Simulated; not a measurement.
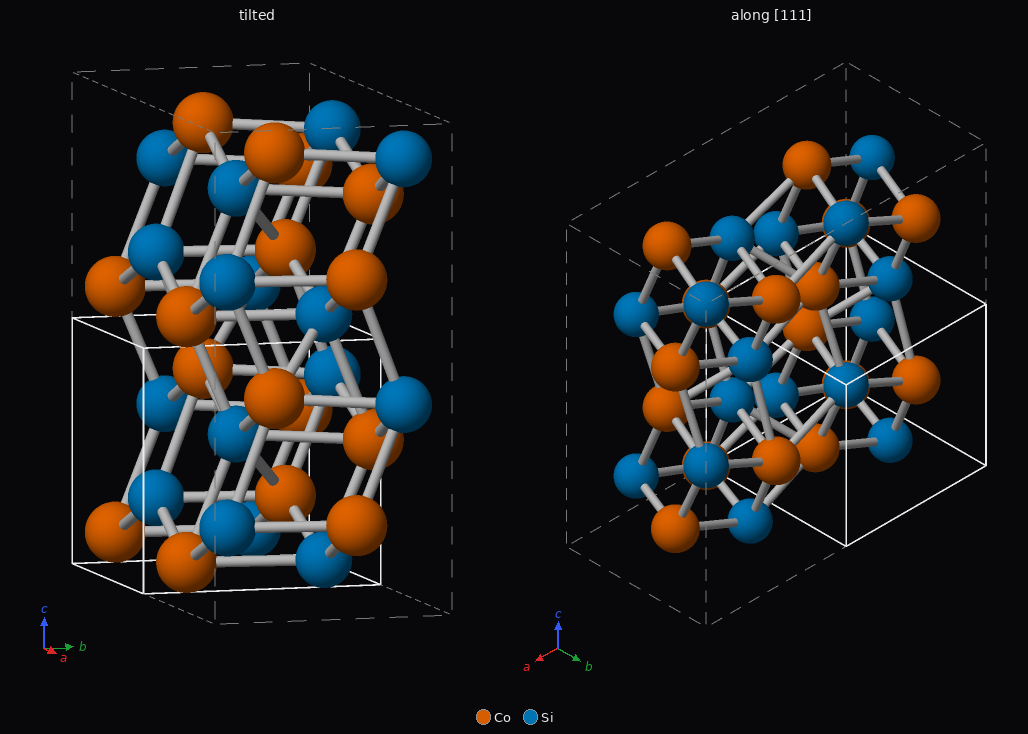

Drawn in the ball-and-stick manner and seen slightly off an axis and along [111]. The solid box is one conventional unit cell, and 2×1×2 cells are shown.

The material is CoSi. Space group: P2_13 (No. 198). Lattice: primitive cubic. Counting shared atoms by their share gives 4 Co, 4 Si, or 8 atoms. Around each Co lie seven Si. Each Si has seven Co. Some metal-metal contacts may not be counted. The bonds build a three-dimensional framework.

Origin of the cell: a structure as deposited in the Crystallography Open Database. Earlier steps of the study may have refined or changed the cell and positions. An electronic-structure calculation with the program was run on it.

At this level of theory the cell isn't at rest (stretched, at -13 GPa), so its distances can differ from those at equilibrium, the more so the softer the solid.

Timing: the run behind this (8 atoms in its input) took 9.2 s (wall time) on 2 threads of Arm Neoverse V1, with a peak memory of 0.36 GiB. The host was shared with other jobs. The program was a development build.
